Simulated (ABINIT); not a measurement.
**Single-point calculation of CdTe**

- system: CdTe (2 atoms in the cell)
- method: Kohn-Sham DFT of a periodic cell, PBE, JTH PAW PBE v2.0, no spin polarisation (ABINIT 10.8.3)

The structure derives from an entry of the Crystallography Open Database.

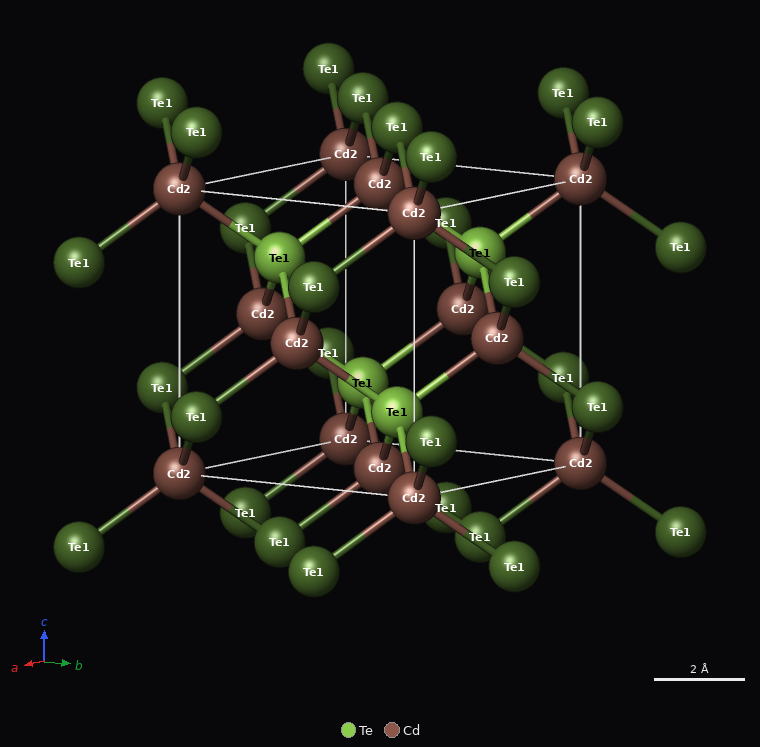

Figure 1. The input geometry (ball-and-stick view of the cell 4 times as large as that of the calculation, set on its symmetry axes, seen at an oblique angle; neighbours outside the cell are drawn fainter; atoms are numbered from 1 in the order of the input). Near neighbours in the crystal (not all of them lie inside the picture): Te has 4 Cd at 2.78 Å; Cd has 4 Te at 2.78 Å.

### Summary

- outcome: converged
- space group (tolerance 0.01 Å): F-43m (216)
- electrons treated: 18
- free energy: −1521.1993 eV
- Fermi energy: −2.078 eV
- gap on the k-point mesh: 0.87 eV
- pressure: 4.09 GPa
- largest force (length of the vector): under 0.001 eV/Å
- hardware: 1 thread of Arm Neoverse V1, 24 GiB of memory available, shared host
- wall time: 16 s
- peak memory: 0.12 GiB

### Input
```
# Pseudopotentials
pp_dirpath "./"
pseudos "Te.GGA_PBE-JTH.xml, Cd.GGA_PBE-JTH.xml"

# Structure
acell 3*1.0 Angstrom
rprim
     0.0000000000     3.2050000000     3.2050000000
     3.2050000000     0.0000000000     3.2050000000
     3.2050000000     3.2050000000     0.0000000000
ntypat 2
znucl 52 48
natom 2
typat 1 2
xred
     0.7500000000     0.7500000000     0.7500000000
     0.0000000000     0.0000000000     0.0000000000

# Plane-wave basis
ecut 17.0
pawecutdg 34.0

# k points
kptopt 1
ngkpt 6 6 6
nshiftk 1
shiftk 0.0 0.0 0.0

# Exchange and correlation
ixc 11

# Bands and occupations
nband 13
occopt 3
tsmear 0.00183747

# SCF cycle
nstep 100
tolvrs 1.0e-9

# Output
iomode 3
prtwf 0
prteig 0
prtebands 0
prtden 1
prtvha 1
prtvclmb 1
prtpot 1
```

Run as:
```bash
abinit run.abi > log 2>&1
```

### The program's output
```
.Version 10.8.3 of ABINIT
 Symmetries : space group F-4 3 m (#216); Bravais cF (face-center cubic)
================================================================================
 Values of the parameters that define the memory need of the present run
     intxc =       0    ionmov =       0      iscf =      17    lmnmax =      18
     lnmax =       6     mgfft =      32  mpssoang =       3    mqgrid =    3001
     natom =       2  nloc_mem =       2    nspden =       1   nspinor =       1
    nsppol =       1      nsym =      24    n1xccc =       1    ntypat =       2
    occopt =       3   xclevel =       2
       mpw =        1498          nfft =       32768          nkpt =          16
 PAW method is used; the additional fine FFT grid is defined by:
   mgfftf=        48    nfftf =    110592
================================================================================
================================================================================

--------------------------------------------------------------------------------
------------- Echo of variables that govern the present computation ------------
--------------------------------------------------------------------------------
 -outvars: echo values of preprocessed input variables --------
            acell      1.8897261259E+00  1.8897261259E+00  1.8897261259E+00 Bohr
              amu      1.27600000E+02  1.12411000E+02
             ecut      1.70000000E+01 Hartree
              ixc          11
         kptrlatt        6    0    0      0    6    0      0    0    6
          kptrlen      5.13917196E+01
            natom           2
            nband          13
            ngfft          32      32      32
          ngfftdg          48      48      48
             nkpt          16
            nstep         100
             nsym          24
           ntypat           2
           occopt           3
        pawecutdg      3.40000000E+01 Hartree
         pawxcdev           0
        prtebands           0
           prteig           0
           prtpot           1
         prtvclmb           1
           prtvha           1
            prtwf           0
            rprim      0.0000000000E+00  3.2050000000E+00  3.2050000000E+00
                       3.2050000000E+00  0.0000000000E+00  3.2050000000E+00
                       3.2050000000E+00  3.2050000000E+00  0.0000000000E+00
          spgroup         216
           tolvrs      1.00000000E-09
           tsmear      1.83747000E-03 Hartree
            typat      1  2
           useylm           1
           xangst      4.8075000000E+00  4.8075000000E+00  4.8075000000E+00
                       0.0000000000E+00  0.0000000000E+00  0.0000000000E+00
            xcart      9.0848583503E+00  9.0848583503E+00  9.0848583503E+00
                       0.0000000000E+00  0.0000000000E+00  0.0000000000E+00
             xred      7.5000000000E-01  7.5000000000E-01  7.5000000000E-01
                       0.0000000000E+00  0.0000000000E+00  0.0000000000E+00
            znucl       52.00000   48.00000

================================================================================

 chkinp: Checking input parameters for consistency.

================================================================================
== DATASET  1 ==================================================================

--- !DatasetInfo
iteration_state: {dtset: 1, }
dimensions: {natom: 2, nkpt: 16, mband: 13, nsppol: 1, nspinor: 1, nspden: 1, mpw: 1498, }
cutoff_energies: {ecut:  17.0, pawecutdg:  34.0, }
electrons: {nelect:   1.80000000E+01, charge:   0.00000000E+00, occopt:   3.00000000E+00, tsmear:   1.83747000E-03, }
meta: {optdriver: 0, ionmov: 0, optcell: 0, iscf: 17, paral_kgb: 0, }
...

 Exchange-correlation functional for the present dataset will be:
  GGA: Perdew-Burke-Ernzerhof functional - ixc=11
  J.P.Perdew, K.Burke, M.Ernzerhof, PRL 77, 3865 (1996)

 Real(R)+Recip(G) space primitive vectors, cartesian coordinates (Bohr,Bohr^-1):
 R(1)=  0.0000000  6.0565722  6.0565722  G(1)= -0.0825549  0.0825549  0.0825549
 R(2)=  6.0565722  0.0000000  6.0565722  G(2)=  0.0825549 -0.0825549  0.0825549
 R(3)=  6.0565722  6.0565722  0.0000000  G(3)=  0.0825549  0.0825549 -0.0825549
 Unit cell volume ucvol=  4.4433518E+02 bohr^3
 Angles (23,13,12)=  6.00000000E+01  6.00000000E+01  6.00000000E+01 degrees

 Coarse grid specifications (used for wave-functions):

 getcut: wavevector=  0.0000  0.0000  0.0000  ngfft=  32  32  32
         ecut(hartree)=     17.000   => boxcut(ratio)=   2.01288

 Fine grid specifications (used for densities):

 getcut: wavevector=  0.0000  0.0000  0.0000  ngfft=  48  48  48
         ecut(hartree)=     34.000   => boxcut(ratio)=   2.13498

--- Pseudopotential description ------------------------------------------------
- pspini: atom type   1  psp file is ./Te.GGA_PBE-JTH.xml
 Pseudopotential format is: paw10
 basis_size (lnmax)=  4 (lmn_size=  8), orbitals=   0   0   1   1
 Spheres core radius: rc_sph= 2.31107438
 Shapefunction is SIN type: shapef(r)=[sin(pi*r/rshp)/(pi*r/rshp)]**2
 Radius for shape functions =  2.10488624
 Compensation charge density is not taken into account in XC energy/potential

- pspini: atom type   2  psp file is ./Cd.GGA_PBE-JTH.xml
 Pseudopotential format is: paw10
 basis_size (lnmax)=  6 (lmn_size= 18), orbitals=   0   0   1   1   2   2
 Spheres core radius: rc_sph= 2.50233826
 Shapefunction is BESSEL type: shapef(r,l)=aa(1,l)*jl(q(1,l)*r)+aa(2,l)*jl(q(2,l)*r)
 Radius for shape functions =  2.31074885
 Compensation charge density is not taken into account in XC energy/potential

   2.44797133E+03                                ecore*ucvol(ha*bohr**3)
--------------------------------------------------------------------------------

================================================================================

--- !BeginCycle
iteration_state: {dtset: 1, }
solver: {iscf: 17, nstep: 100, nline: 4, wfoptalg: 10, }
tolerances: {tolvrs: 1.00E-09, }
...

     iter   Etot(hartree)      deltaE(h)  residm     nres2
 ETOT  1  -55.831398784472    -5.583E+01 1.505E-01 1.889E+00
 ETOT  2  -55.901988677825    -7.059E-02 2.548E-02 3.194E-01
 ETOT  3  -55.901393256704     5.954E-04 3.975E-02 6.761E-02
 ETOT  4  -55.902122238320    -7.290E-04 4.468E-03 2.777E-02
 ETOT  5  -55.902874745704    -7.525E-04 1.697E-01 1.551E-03
 ETOT  6  -55.902990850146    -1.161E-04 3.513E-03 2.316E-04
 ETOT  7  -55.903023556145    -3.271E-05 3.809E-03 1.411E-04
 ETOT  8  -55.903036043262    -1.249E-05 6.551E-04 1.702E-05
 ETOT  9  -55.903039926712    -3.883E-06 8.171E-04 5.810E-06
 ETOT 10  -55.903041556308    -1.630E-06 1.968E-04 1.371E-06
 ETOT 11  -55.903042123241    -5.669E-07 2.027E-04 1.180E-07
 ETOT 12  -55.903042338265    -2.150E-07 6.185E-05 2.437E-07
 ETOT 13  -55.903042422920    -8.466E-08 6.864E-05 2.161E-08
 ETOT 14  -55.903042456222    -3.330E-08 2.505E-05 4.338E-08
 ETOT 15  -55.903042469385    -1.316E-08 3.251E-05 6.155E-10

 At SCF step   15       nres2   =  6.15E-10 < tolvrs=  1.00E-09 =>converged.

 Cartesian components of stress tensor (hartree/bohr^3)
  sigma(1 1)= -1.38943690E-04  sigma(3 2)=  0.00000000E+00
  sigma(2 2)= -1.38943690E-04  sigma(3 1)=  0.00000000E+00
  sigma(3 3)= -1.38943690E-04  sigma(2 1)=  0.00000000E+00

--- !ResultsGS
iteration_state: {dtset: 1, }
comment   : Summary of ground state results
lattice_vectors:
- [  0.0000000,   6.0565722,   6.0565722, ]
- [  6.0565722,   0.0000000,   6.0565722, ]
- [  6.0565722,   6.0565722,   0.0000000, ]
lattice_lengths: [   8.56529,    8.56529,    8.56529, ]
lattice_angles: [ 60.000,  60.000,  60.000, ] # degrees, (23, 13, 12)
lattice_volume:   4.4433518E+02
convergence: {deltae: -1.316E-08, res2:  6.155E-10, residm:  3.251E-05, diffor: null, }
etotal    :  -5.59030425E+01
entropy   :   0.00000000E+00
fermie    :  -7.63670548E-02
cartesian_stress_tensor: # hartree/bohr^3
- [ -1.38943690E-04,   0.00000000E+00,   0.00000000E+00, ]
- [  0.00000000E+00,  -1.38943690E-04,   0.00000000E+00, ]
- [  0.00000000E+00,   0.00000000E+00,  -1.38943690E-04, ]
pressure_GPa:   4.0879E+00
xred      :
- [  7.5000E-01,   7.5000E-01,   7.5000E-01, Te]
- [  0.0000E+00,   0.0000E+00,   0.0000E+00, Cd]
cartesian_forces: # hartree/bohr
- [ -0.00000000E+00,  -0.00000000E+00,  -0.00000000E+00, ]
- [ -0.00000000E+00,  -0.00000000E+00,  -0.00000000E+00, ]
force_length_stats: {min:   0.00000000E+00, max:   0.00000000E+00, mean:   0.00000000E+00, }
...

 Integrated electronic density in atomic spheres:
 ------------------------------------------------
 Atom  Sphere_radius  Integrated_density
    1        2.31107          3.17797257
    2        2.50234         10.47930648

================================================================================

 ----iterations are completed or convergence reached----

 Mean square residual over all n,k,spin=   60.630E-08; max=  32.512E-06
 reduced coordinates (array xred) for    2 atoms
       0.750000000000      0.750000000000      0.750000000000
       0.000000000000      0.000000000000      0.000000000000
 rms dE/dt=  0.0000E+00; max dE/dt=  0.0000E+00; dE/dt below (all hartree)
    1       0.000000000000      0.000000000000      0.000000000000
    2       0.000000000000      0.000000000000      0.000000000000

 cartesian coordinates (angstrom) at end:
    1      4.80750000000000     4.80750000000000     4.80750000000000
    2      0.00000000000000     0.00000000000000     0.00000000000000

 cartesian forces (hartree/bohr) at end:
    1     -0.00000000000000    -0.00000000000000    -0.00000000000000
    2     -0.00000000000000    -0.00000000000000    -0.00000000000000
 frms,max,avg= 0.0000000E+00 0.0000000E+00   0.000E+00  0.000E+00  0.000E+00 h/b

 cartesian forces (eV/Angstrom) at end:
    1     -0.00000000000000    -0.00000000000000    -0.00000000000000
    2     -0.00000000000000    -0.00000000000000    -0.00000000000000
 frms,max,avg= 0.0000000E+00 0.0000000E+00   0.000E+00  0.000E+00  0.000E+00 e/A
 length scales=  1.889726125908  1.889726125908  1.889726125908 bohr
              =  1.000000000000  1.000000000000  1.000000000000 angstroms
 Fermi (or HOMO) energy (hartree) =  -0.07637   Average Vxc (hartree)=  -0.31381
 Eigenvalues (hartree) for nkpt=  16  k points:
 kpt#   1, nband= 13, wtk=  0.00463, kpt=  0.0000  0.0000  0.0000 (reduced coord)
  -0.51149   -0.40207   -0.40207   -0.40207   -0.39162   -0.39162   -0.09348   -0.09348
  -0.09348   -0.06135    0.07597    0.07597    0.07597
      occupation numbers for kpt#   1
   2.00000    2.00000    2.00000    2.00000    2.00000    2.00000    1.99982    1.99982
   1.99982    0.00057    0.00000    0.00000    0.00000
 prteigrs : prtvol=0 or 1, do not print more k-points.

--- !EnergyTerms
iteration_state     : {dtset: 1, }
comment             : Components of total free energy in Hartree
kinetic             :  1.52784103538469E+01
hartree             :  1.55986632816302E+01
xc                  : -7.30154612169195E+00
Ewald energy        : -3.88319463860965E+01
psp_core            :  5.50928992282501E+00
local_psp           : -4.58587702995604E+01
PAW spherical_terms : -2.97133332583650E-01
internal            : -5.59030325816304E+01
'-kT*entropy'       : -9.46395513330541E-08
total_energy        : -5.59030326762700E+01
total_energy_eV     : -1.52119901447568E+03
...

--- !EnergyTermsDC
iteration_state     : {dtset: 1, }
comment             : '"Double-counting" decomposition of free energy'
band_energy         : -5.98062837851793E+00
Ewald energy        : -3.88319463860965E+01
psp_core            :  5.50928992282501E+00
xc_dc               : -1.59556997794139E+01
PAW spherical_terms : -6.44057753542540E-01
internal            : -5.59030423747458E+01
'-kT*entropy'       : -9.46395513330541E-08
total_energy_dc     : -5.59030424693854E+01
total_energy_dc_eV  : -1.52119928095993E+03
...

--- !EnergyTermsWithPAWCore
iteration_state     : {dtset: 1, }
comment             : 'Components of total free energy, including PAW core contributions'
Total energy        : -1.23893051085062E+04
Total energy DC     : -1.23893051182994E+04
Total energy (eV)   : -3.37130166626869E+05
Total energy DC (eV): -3.37130166893353E+05
...

 Cartesian components of stress tensor (hartree/bohr^3)
  sigma(1 1)= -1.38943690E-04  sigma(3 2)=  0.00000000E+00
  sigma(2 2)= -1.38943690E-04  sigma(3 1)=  0.00000000E+00
  sigma(3 3)= -1.38943690E-04  sigma(2 1)=  0.00000000E+00

-Cartesian components of stress tensor (GPa)         [Pressure=  4.0879E+00 GPa]
- sigma(1 1)= -4.08786448E+00  sigma(3 2)=  0.00000000E+00
- sigma(2 2)= -4.08786448E+00  sigma(3 1)=  0.00000000E+00
- sigma(3 3)= -4.08786448E+00  sigma(2 1)=  0.00000000E+00

== END DATASET(S) ==============================================================
================================================================================

 -outvars: echo values of variables after computation  --------
            acell      1.8897261259E+00  1.8897261259E+00  1.8897261259E+00 Bohr
           etotal     -5.5903042469E+01
            fcart     -0.0000000000E+00 -0.0000000000E+00 -0.0000000000E+00
                      -0.0000000000E+00 -0.0000000000E+00 -0.0000000000E+00
            rprim      0.0000000000E+00  3.2050000000E+00  3.2050000000E+00
                       3.2050000000E+00  0.0000000000E+00  3.2050000000E+00
                       3.2050000000E+00  3.2050000000E+00  0.0000000000E+00
           strten     -1.3894368957E-04 -1.3894368957E-04 -1.3894368957E-04
                       0.0000000000E+00  0.0000000000E+00  0.0000000000E+00
           xangst      4.8075000000E+00  4.8075000000E+00  4.8075000000E+00
                       0.0000000000E+00  0.0000000000E+00  0.0000000000E+00
             xred      7.5000000000E-01  7.5000000000E-01  7.5000000000E-01
                       0.0000000000E+00  0.0000000000E+00  0.0000000000E+00
 Calculation completed.
```
